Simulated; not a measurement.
System: Si$_{2}$W (slab).

```cif
data_structure
_symmetry_space_group_name_H-M 'P 1'
_symmetry_Int_Tables_number 1
_cell_length_a 3.2025
_cell_length_b 3.2025
_cell_length_c 23.4949
_cell_angle_alpha 90.000
_cell_angle_beta 90.000
_cell_angle_gamma 90.000
_cell_volume 240.96
loop_
_atom_site_label
_atom_site_type_symbol
_atom_site_fract_x
_atom_site_fract_y
_atom_site_fract_z
_atom_site_occupancy
Si1 Si 0.00000 0.00000 0.36178 1
W1 W 0.50000 0.50000 0.41684 1
Si2 Si 0.00000 0.00000 0.47189 1
Si3 Si 0.50000 0.50000 0.52567 1
W2 W 0.00000 0.00000 0.58039 1
Si4 Si 0.50000 0.50000 0.63389 1
```

Theory: DFT PBEsol, scalar-relativistic, plane waves, PAW.

What can the converged valence pseudo-density and electron localisation function tell about the bonding?

Answer. Si–Si (2.54 Å): ρ at the midpoint is about 0.35 e/Å³; the ELF peaks at about 0.55 in the valence shell of Si, 1.0 Å from its nucleus, and is about 0.50 at the midpoint.
Si–W (2.56 Å): ρ is about 0.48 e/Å³ halfway; the ELF peaks at about 0.80 in the valence shell of Si, 0.9 Å from its nucleus, and is about 0.45 at the midpoint.

Metal or insulator at this level of theory?

Answer. It has no gap at the Fermi level at this level of theory.

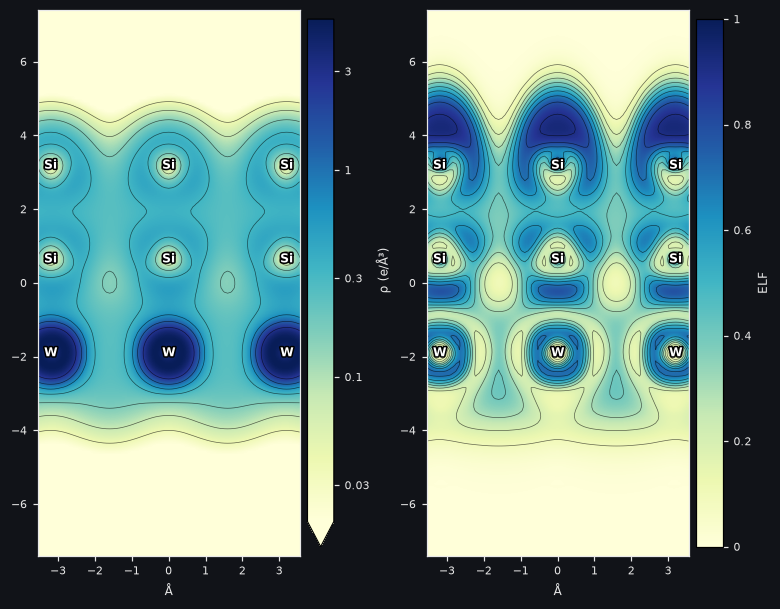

Computed valence pseudo-density and electron localisation function on the (100) plane of the calculation cell, a cut from vacuum to vacuum, in this order. 

Core electrons are frozen (PAW), and the valence fields are smoothed inside the atomic spheres.

A run of the PBEsol relaxation behind this (6 atoms in its input) took 24 s (wall time) on one thread of Intel Xeon 6975P-C (Granite Rapids), with a peak memory of 0.5 GiB. The command was `dft run input.yaml --threads 1 --pin off --max-ram 2560MiB --backend cpu --events-out ev --progress --plain --runs-dir out`. The host was shared with other jobs. The program was a development build.
